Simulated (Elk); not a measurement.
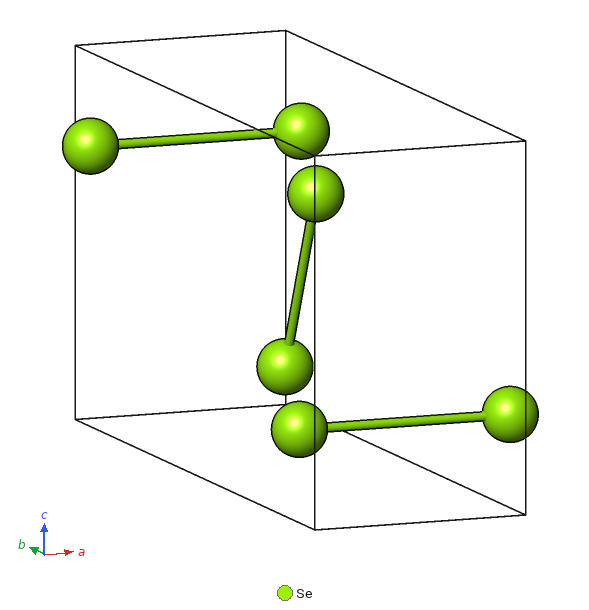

Structure drawing (ball-and-stick), viewed slightly off an axis. Thin lines show the conventional unit cell, with boundary atoms drawn in all their periodic places.

The lattice constants are a = 2.77 Å, b = 8.04 Å, c = 4.66 Å, α = 90.00°, β = 90.00°, γ = 90.00°.

> How many atoms does the box hold, once sharing is allowed for?

4 (selenium), counting shared atoms by their share.

> Which Bravais lattice does it have?

Base-centred orthorhombic.

> Identify the space group.

Cmcm (No. 63), with Se on 4c.

Its origin is a structure listed in the Materials Project. The cell was then strained or its atoms displaced on purpose. It was the input of a calculation with Elk.

The Elk run behind this (2 atoms in its input) needed 1.8 min (wall time) on one thread (processor not recorded). Launch command: `OMP_NUM_THREADS=1 elk`.
